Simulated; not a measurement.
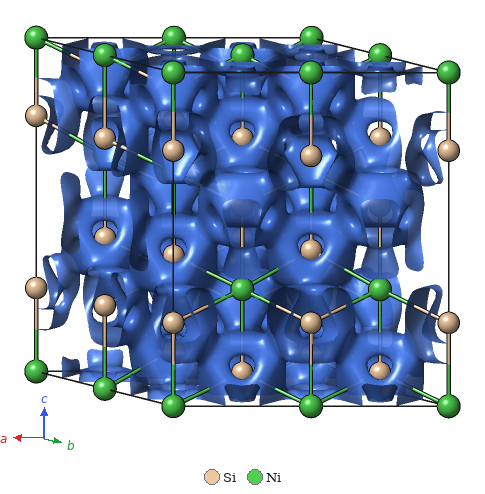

*Si2Ni. Isosurface of the electron localisation function at 0.55 (blue), seen at an oblique angle. Core shells and regions of very low density are left out. Sticks mark near contacts.*

Space group R3m; changed on purpose from its base cell (atom 1 (Si) moved +0.150 A towards its neighbour atom 9 (Ni) at 2.359 A); not relaxed (largest force 1.6 eV/Å); computed without spin polarisation.

The calculation used DFT PBE, scalar-relativistic, plane waves, PAW.

Core electrons are frozen (PAW), and the valence fields are smoothed inside the atomic spheres.

> What do the ELF domains correspond to?

The ELF exceeds this value in one network that runs through the whole crystal, counted in one cell of 36 atoms. Any copies at cell faces, edges or corners count once. Profiles from the grid: Si–Ni (2.21 Å): the ELF peaks at about 0.75 in the valence shell of Si, 0.8 Å from its nucleus, and is about 0.50 at the midpoint. Si–Ni (2.36 Å): the ELF peaks at about 0.80 in the valence shell of Si, 0.9 Å from its nucleus, and is about 0.55 at the midpoint.

> Does the calculation give a band gap?

It has no gap at the Fermi level at this level of theory.

Run time: the PBE single point behind this (12 atoms in its input) took 1.7 min (wall time) on one thread of Intel Xeon Platinum 8488C (Sapphire Rapids), with a peak memory of 1 GiB. Command: `dft run input.yaml --threads 1 --pin off --max-ram 2560MiB --backend cpu --events-out ev --progress --plain --runs-dir out`. The host was shared with other jobs. The program was a development build.
